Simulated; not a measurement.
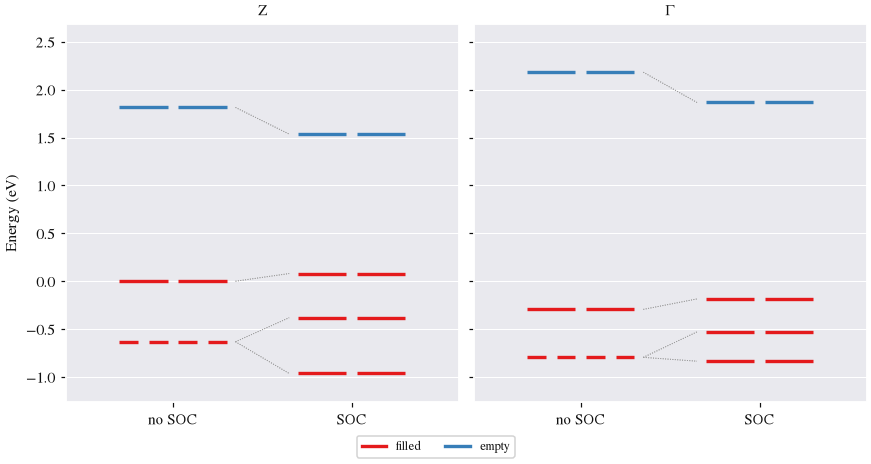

Levels at Z and Γ, each bar one state with spin counted. Zero is the valence top without spin-orbit coupling, and the two sets are aligned on the mean of the six top valence states at Z.

System: PbIF, space group P4/nmm, 6 atoms in the cell, relaxed with r2SCAN+rVV10; a = 4.211 Å, c = 8.893 Å (tetragonal axes). Run without spin-orbit coupling: PBE, built-in PAW set, 6×6×4 k mesh, 420 eV cutoff, Fermi-Dirac smearing of 0.02 eV. Run with it: PBE, built-in PAW set, 6×6×4 k mesh, 420 eV cutoff, fixed occupations. Neither carries moments.

**What happens to the direct gaps?**

The vertical gap goes from 1.81 to 1.46 eV at Z and from 2.48 to 2.05 eV at Γ.

**And the smallest gap over all k points computed?**

It narrows from 1.81 eV (valence top at Z, conduction bottom at Z) to 1.46 eV.

LDA, GGA and most meta-GGA functionals understate gaps.

Timing: of two timed runs behind this (inputs of 6 atoms), the shorter took 12 s of wall time and the longer 20 s, on 2 threads of AMD EPYC 7R13 (Zen 3), plus one NVIDIA H100 GPU for one of the runs. Among them: PBE band structure, 12 s on 2 threads. The hosts were shared, and the program was a development build.
